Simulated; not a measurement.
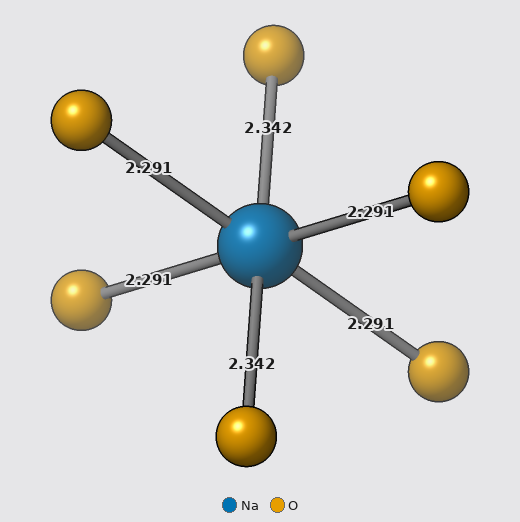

The surroundings of site Na1 (at 0.000, 0.500, 0.500) in NaNiO₂ (C2/m, No. 12), with bond lengths in Å.

Source of the atomic positions: a calculation's input that goes back to an entry of the Crystallography Open Database (an earlier step may have relaxed or displaced it).

```
Na Ni O
1.0
     5.33000    0.00000    0.00000
     0.00000    2.86000    0.00000
    -1.95766    0.00000    5.23600
Na Ni O
2 2 4
Direct
  0.00000 0.50000 0.50000
  0.50000 0.00000 0.50000
  0.00000 0.00000 0.00000
  0.50000 0.50000 0.00000
  0.27800 0.00000 0.79500
  0.72200 0.00000 0.20500
  0.77800 0.50000 0.79500
  0.22200 0.50000 0.20500
```

Bond valence s = exp((R0 − d)/b), R0 fitted to published crystal structures with b = 0.37 Å; R0 in Å: Na+–O 1.774.

> Calculate the bond-valence sum of Na1 from the bonds drawn.

4 × 0.247 + 2 × 0.215 = 1.42 v.u., against a formal valence of 1: overbonded (bonds short for this ion) by 0.42.

Further R0 (Å): Ni3+–O 1.694.

> And over the whole structure?

```json
{"site": "Na1", "x, y, z": "0.000, 0.500, 0.500", "formal valence": "+1", "bond-valence sum": "1.47", "difference": "0.47"}
{"site": "Ni1", "x, y, z": "0.000, 0.000, 0.000", "formal valence": "+3", "bond-valence sum": "2.59", "difference": "-0.41"}
{"site": "O1", "x, y, z": "0.278, 0.000, 0.795", "formal valence": "−2", "bond-valence sum": "2.03", "difference": "0.03"}
```

These sums include all anions within 5 Å. The global instability index (root mean square of the differences over all atoms) is 0.31 v.u.: above 0.2, which by the usual rule of thumb marks a strained structure, or a parameter that doesn't suit the bond. The cell was not relaxed for this table, and a volume that is off by a few per cent shifts all sums together.

The run behind this (4 atoms in its input) lasted 2.3 s of wall time on one thread (processor not recorded). The program was a development build.
